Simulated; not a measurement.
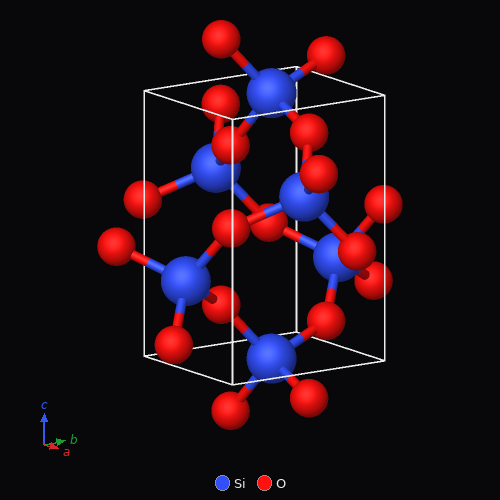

The system is SiO₂ (P3_121, No. 152; 9 atoms in the cell); the picture shows the reference structure. 
- The energy is mapped over volume and the cell's shape.
- First axis: volume per atom. Second axis: c/a of the conventional cell.
- Nothing is relaxed (fractional coordinates fixed).
- Grid: 7 × 7 points.
- Points are written as (first, second).
- All energies are given in meV/atom relative to the lowest grid point.
- These are results of an electronic-structure code, DFT PBEsol, scalar-relativistic, plane waves, PAW, not measurements. Settings: cutoff 520 eV, k-mesh 6×6×6, gaussian smearing 0.05 eV, no spin polarisation.

Its coordinates:

```
CELL_PARAMETERS angstrom
4.95090 0.00000 0.00000
-2.47545 4.28760 0.00000
0.00000 0.00000 5.44299
ATOMIC_POSITIONS crystal
Si 0.47057 0.00000 0.33333
Si 0.00000 0.47057 0.66667
Si 0.52943 0.52943 0.00000
O 0.41263 0.26664 0.21425
O 0.73336 0.14600 0.54758
O 0.85400 0.58737 0.88092
O 0.26664 0.41263 0.78575
O 0.14600 0.73336 0.45242
O 0.58737 0.85400 0.11908
```

Range: volume per atom from 11.30 to 14.38 Å³; c/a of the conventional cell from 1.015 to 1.191.

### Predict the map.

The lowest grid point is at (12.84 Å³, 1.099). It is the only kind of minimum in the scanned range. The highest grid point, (11.30 Å³, 1.015), lies 157 meV/atom above the lowest. Round the minimum the two coordinates are nearly uncoupled. The gap on the k-mesh is 5.7 eV at the lowest point and runs from 4.7 to 6.5 eV over the map.

| c/a of the conventional cell ↓, volume per atom → | 11.30 | 11.81 | 12.32 | 12.84 | 13.35 | 13.87 | 14.38 |
| --- | --- | --- | --- | --- | --- | --- | --- |
| 1.191 | 155 | 77 | 36 | 24 | 36 | 68 | 116 |
| 1.160 | 143 | 65 | 23 | 11 | 22 | 54 | 101 |
| 1.129 | 136 | 58 | 15 | 3 | 14 | 45 | 93 |
| 1.099 | 135 | 56 | 13 | 0 | 11 | 42 | 90 |
| 1.070 | 138 | 58 | 16 | 3 | 14 | 45 | 92 |
| 1.042 | 145 | 66 | 23 | 10 | 21 | 52 | 99 |
| 1.015 | 157 | 78 | 35 | 22 | 34 | 65 | 112 |

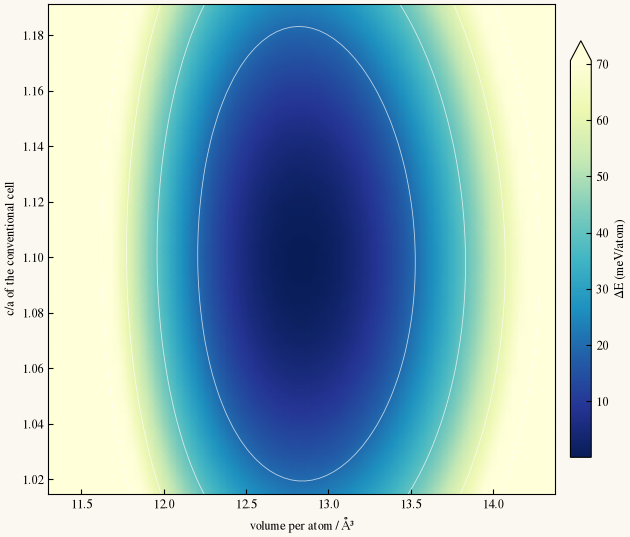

The picture shows a smooth colour map with a few white contour lines, one colour for all values above the top of the scale. Between grid points the surface is interpolated.

The whole map (49 points run) took 13 min on 2 threads of Arm Neoverse N1, with other jobs on the host.

PAW datasets: the set soft_1.
